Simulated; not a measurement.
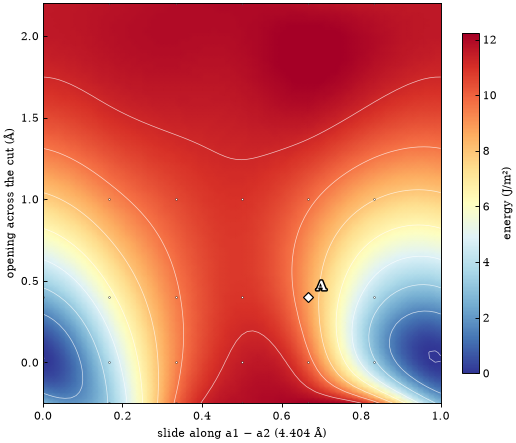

C (R-3m, No. 166; 10 atoms in the cell). 
- Rigid slide and opening across a plane, one cut a cell; the plane is (0 1 2) of the conventional cell.
- Coordinates scanned: (1) slide along a1 − a2 (4.404 Å); (2) opening across the cut.
- Nothing is relaxed (rigid halves).
- The grid has 6 × 5 points.
- Points are written as (first, second).
- Energies: J/m², counted from the lowest grid point.
- The band gap closes in part of the range.
- Theory: DFT PBE+D3(BJ), scalar-relativistic, plane waves, PAW. Settings: cutoff 520 eV, k-mesh 7×11×3 in the order of the run's cell vectors, gaussian smearing 0.05 eV, no spin polarisation.

In the figure: a smooth colour map with a few white contour lines, dots at the grid points, the point A. Between grid points the surface is interpolated.

### Which way does the force act at A, and how strong is it?

A, at (0.667, 0.40 Å), is not a stationary point. The computed force is 27 J/m² for each unit of the axis towards larger values of slide along a1 − a2 (4.404 Å) and 0.44 J/m² for each Å towards smaller values of opening across the cut.

PAW datasets: the set soft_1.

Timing: the run behind this (10 atoms in its input) needed 17 min of wall time on 2 threads of Arm Neoverse N1. Launch command: `dft run input.yaml --threads 2 --pin off --max-ram 4096MiB --backend cpu --events-out ev --progress --plain --runs-dir out`. The host was shared, so the time is rough. The program was a development build.
